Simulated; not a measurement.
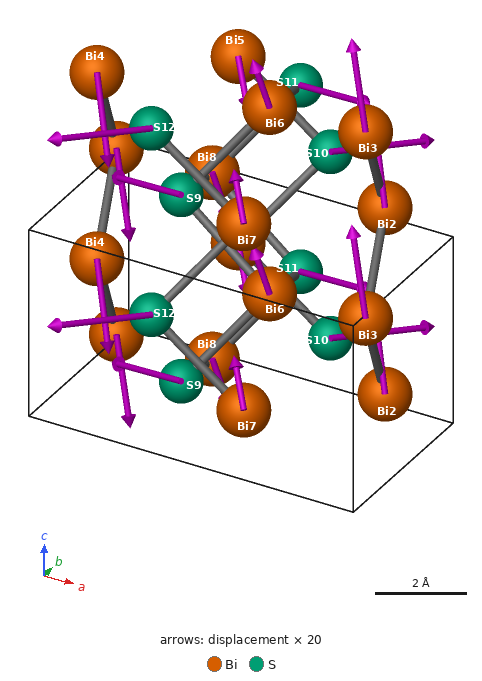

This is a relaxation of a crystal of Bi$_{2}$S (set up in P2_1/c). The starting structure is drawn; purple arrows show the displacements (the part carried along by the change of the cell is left out), 20 times their true length.

A ball-and-stick model of the cell of the calculation, repeated 1 × 1 × 2 with one cell outlined, seen slightly off an axis.

These are results of DFT PBE, scalar-relativistic, plane waves, PAW, not measurements.

The input:
```yaml
crystal:
  lattice:
    - [7.52570391, 0.0, 0.0]
    - [0.0, 11.88472462, 0.0]
    - [-1.06266952, 0.0, 4.03063488]
  atoms:
    - { symbol: Bi, position: [0.00905398, 0.84745097, 0.037229] }
    - { symbol: Bi, position: [0.99094602, 0.34745097, 0.462771] }
    - { symbol: Bi, position: [0.99094602, 0.15254903, 0.962771] }
    - { symbol: Bi, position: [0.00905398, 0.65254903, 0.537229] }
    - { symbol: Bi, position: [0.37464799, 0.87910998, 0.70282799] }
    - { symbol: Bi, position: [0.62535201, 0.37910998, 0.79717201] }
    - { symbol: Bi, position: [0.62535201, 0.12089002, 0.29717201] }
    - { symbol: Bi, position: [0.37464799, 0.62089002, 0.20282799] }
    - { symbol: S, position: [0.34694399, 0.39966199, 0.175143] }
    - { symbol: S, position: [0.65305601, 0.89966199, 0.324857] }
    - { symbol: S, position: [0.65305601, 0.60033801, 0.824857] }
    - { symbol: S, position: [0.34694399, 0.10033801, 0.675143] }
basis:
  ecutwfc: 420
kpoints:
  mp_grid: { grid: [6, 4, 10] }
hamiltonian:
  xc: pbe
scf:
  occupations: { method: gaussian, width: 0.1 }
output:
  forces: true
  stress: true
  eigenvalues: true
  write_density: true
  write_potential: true
  elf: true
  volumetric_format: npy
relax:
  adjacent_minimum: "off"
  f_tol: 0.01
  max_steps: 80
  cell: { stress_tol: 0.05 }
```

Run as
```bash
dft run input.yaml --threads 4 --pin off --max-ram 8192MiB --backend cpu --events-out ev --progress --plain --runs-dir out
```

What happened in the run?

Answer. The largest moves relative to the cell, 0.14 Å, are those of S9, S10, S11 and S12. S10 goes along [3 2 1]. Largest moves by element: S 0.14 Å, Bi 0.11 Å. Cell: a 7.526 → 7.440 Å (−1.1 %), b 11.885 → 12.078 Å (+1.6 %), c 4.168 → 4.188 Å (+0.5 %), β 104.8° → 105.9°. Volume +0.4 %. Near-neighbour distances that change, for instance: Bi5–S10 2.899 → 2.971 Å, Bi1–Bi4 3.116 → 3.159 Å, Bi5–S10 (another image) 2.935 → 2.972 Å, Bi5–S12 2.638 → 2.608 Å. The space group, which depends on the tolerance, stays P2_1/c (No. 14). The energy falls by 42.0 meV per cell of the calculation in 7 accepted moves (8 points after the start). The largest force component goes from 0.1 to 0.0038 eV/Å. Pressure: 0.22 GPa at the start and −0.02 GPa at the end. At 1 point the geometry stayed and the basis and grid were re-selected for the new cell (energy shift of 0.2 meV per cell of the calculation at most each time).

The PBE cell relaxation behind this (12 atoms in its input) took 8.9 min of wall time on 4 threads of Arm Neoverse V2, with a peak memory of 2.4 GiB. The host was shared, so the time is rough. The program was a development build.
